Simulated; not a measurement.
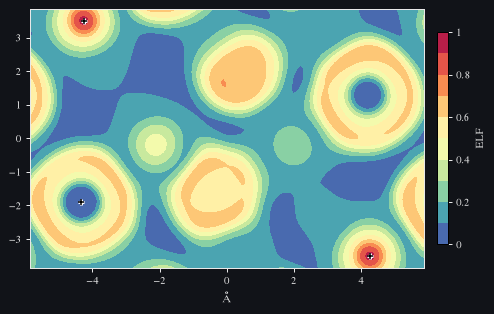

The electron localisation function on a plane through atoms (crosses mark nuclei in the plane).

All numbers below come from an electronic-structure code, DFT PBEsol, scalar-relativistic, plane waves, PAW.

Candidates:
A. HfO2, a = 5.05 Å, b = 9.98 Å, c = 5.22 Å, α = 90.00°, β = 90.00°, γ = 90.00°. Space group Pbca.
B. CdTe, a = 4.30 Å, b = 4.30 Å, c = 10.16 Å, α = 90.00°, β = 90.00°, γ = 120.00°. Space group P3₁21; a generated structure, not necessarily the stable one; computed pressure about 3 GPa in this cell.

Which candidate gave the map?

Answer. Candidate B: CdTe on the (111) plane of the conventional cell, which holds Cd and Te.

Time and hardware: of two timed runs behind this (PBEsol cell relaxation), the shorter needed 87 s of wall time and the longer 5.3 min, on 3 to 6 threads of Arm Neoverse N1. Shared hosts; development build.
